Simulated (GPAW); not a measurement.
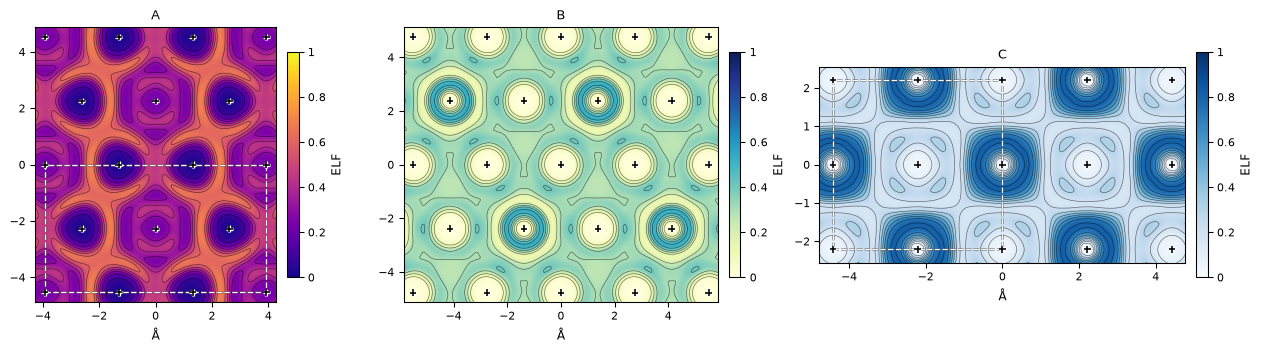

The ELF of 3 systems, each on a plane through atoms (crosses mark nuclei in the plane).

Computed with GPAW 26.7.0, Kohn-Sham DFT of a periodic cell, PBEsol, PAW data sets made by gpaw-setup for the functional.

System 1: TiPt3, the (111) plane of the conventional cell. Space group Pm-3m.

```xyz
4
Lattice="3.8970 0.0000 0.0000 0.0000 3.8970 0.0000 0.0000 0.0000 3.8970" Properties=species:S:1:pos:R:3 pbc="T T T"
Pt    1.9485    1.9485    0.0000
Pt    1.9485    0.0000    1.9485
Pt    0.0000    1.9485    1.9485
Ti    0.0000    0.0000    0.0000
```

System 2: Si2Mo, the (110) plane of the conventional cell. Space group I4/mmm; not relaxed (largest force 0.3 eV/Å); computed pressure about −2 GPa in this cell.

System 3: TaN, the (010) plane of the conventional cell. Space group Fm-3m; a cell that goes back to a database of computed crystals (as listed there, or changed since), not necessarily the ambient phase; computed pressure about −11 GPa in this cell.

> Which map belongs to which system?

Panel A is system 2, Si2Mo: the plane holds Mo and Si. Si–Mo (2.62 Å): the ELF peaks at about 0.65 in the valence shell of Si, 1.0 Å from its nucleus, and is about 0.45 at the midpoint. Panel B is system 1, TiPt3: the plane holds Pt and Ti. Pt–Pt (2.76 Å): the ELF is about 0.30 at the midpoint: no shared electron pair shows on this line. Panel C is system 3, TaN: the plane holds Ta and N. Ta–N (2.21 Å): the ELF peaks at about 0.80 in the valence shell of N, 0.6 Å from its nucleus, and is about 0.20 at the midpoint: no localised pair shows between them.

Run times: 3 timed runs behind this (PBEsol single point; inputs of 2 to 4 atoms) needed 20 s to 2.4 min of wall time each, on one thread of various Arm Neoverse and Intel Xeon processors. The hosts were shared with other jobs, which can slow a run.
